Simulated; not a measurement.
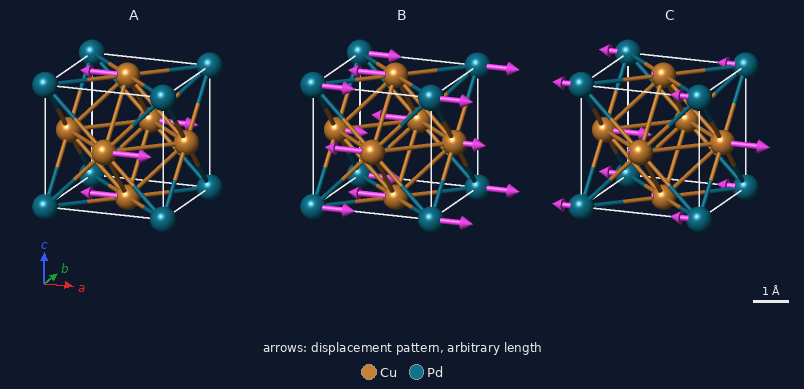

Three optical modes of crystalline Cu$_{3}$Pd at 1.02 times its rest volume at the zone centre, in no order (one member of each degenerate set). The pink arrows give the relative displacements of the atoms. The picture is a ball-and-stick view of the cell of the calculation, seen slightly off an axis.

Theory: DFT PBEsol, scalar-relativistic, plane waves, PAW. (plane-wave cutoff 420 eV; k-point mesh 12 × 12 × 12; occupations fermi dirac; smearing width 0.15 eV; no spin polarisation)

The frequencies depend somewhat on the k-mesh and the smearing.

> Rank the modes by frequency, softest first.

C (146 cm⁻¹), A (176 cm⁻¹), B (238 cm⁻¹). C, T₁u: All motion is along a; the kinetic energy is shared as Cu 70 %, Pd 30 %. A, T₂u: The Pd atoms stay at rest; all motion is along a; atoms of one kind move against one another, with no net shift of their sublattice. B, T₁u: All motion is along a; the kinetic energy is shared as Cu 66 %, Pd 34 %. The crystal is metallic in this run.

Time and hardware: a run of the PBEsol phonon calculation behind this took 12 min of wall time on one thread of Arm Neoverse V1, with a peak memory of 1.9 GiB. The host was shared with other jobs. The program was a development build.
